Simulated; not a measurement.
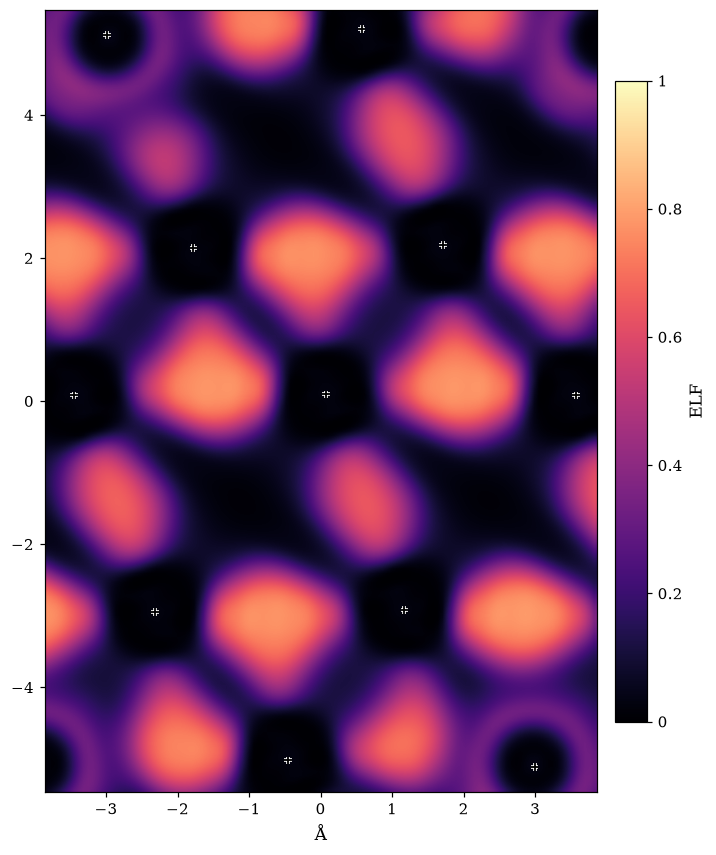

The ELF on a plane through atoms (crosses mark nuclei in the plane).

Theory: DFT PBEsol, scalar-relativistic, plane waves, PAW.

Candidates:
A. Cd15Te16 (cell charge −2, with a compensating background) (cell with a defect), a = 11.24 Å, b = 11.24 Å, c = 11.24 Å, α = 109.47°, β = 109.47°, γ = 109.47°. The program warned that a starting moment wasn't kept; spin-polarised, but the moments vanished.
B. GdZn17O18 (cell charge +1, with a compensating background) (cell with a defect), a = 7.65 Å, b = 7.65 Å, c = 7.65 Å, α = 78.63°, β = 78.63°, γ = 78.63°. Spin-polarised.
C. Al15GeO24 (cell with a defect), a = 7.01 Å, b = 7.01 Å, c = 7.01 Å, α = 85.77°, β = 85.77°, γ = 85.77°. Spin-polarised.

**Which system is this?**

Candidate C: Al15GeO24 on the (11̄0) plane of the calculation cell, which holds Ge and Al.

Run times: 3 timed runs behind this (PBEsol relaxation; inputs of 31 to 40 atoms) took 29 s to 6 min of wall time each, on 8 threads of Arm Neoverse V1. The hosts were shared with other jobs. The program was a development build.
